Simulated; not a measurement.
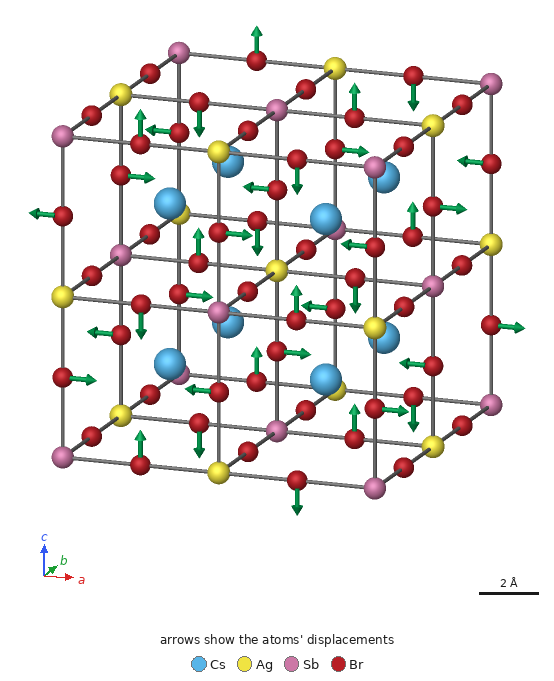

Phonons of crystalline Cs2AgSbBr6, space group Fm-3m (No. 225), at the zone centre. The optical levels lie at 6i (×3), 32 (×3), 32 (×3), 43 (×3), 53 (×3), 66 (×3), 87 (×3), 113 (×2), 134 (×3), 157 cm⁻¹. One mode is drawn. The green arrows are the displacements of the atoms (eigenvector over the root of the mass), of arbitrary overall length and sign. Style: ball-and-stick. Shown: the conventional cell (4 times the calculation's cell), slightly off an axis. Lengths and directions refer to the drawn axes. Only the shorter bonds are drawn.

The calculation used DFT PBE, scalar-relativistic, plane waves, PAW. (plane-wave cutoff 420 eV; k-point mesh 4 × 4 × 4; occupations gaussian; smearing width 0.05 eV; no spin polarisation)

Frequencies are those without the non-analytic (LO–TO) term.

To which level does it belong?

The level at 66 cm⁻¹. This is the T₂g mode (triply degenerate; one member of the set is drawn), optical level 6 of 10, counted from below, Raman-active by symmetry. The Ag and Sb atoms stay at rest; atoms of one kind move against one another, with no net shift of any sublattice.

The PBE phonon run behind this took 88 s of wall time on 2 threads of Arm Neoverse V1, with a peak memory of 0.87 GiB. Launch command: `dft run input.yaml --threads 2 --pin off --max-ram 5120MiB --backend cpu --events-out ev --progress --plain --runs-dir out`. The host was shared, and the program was a development build.
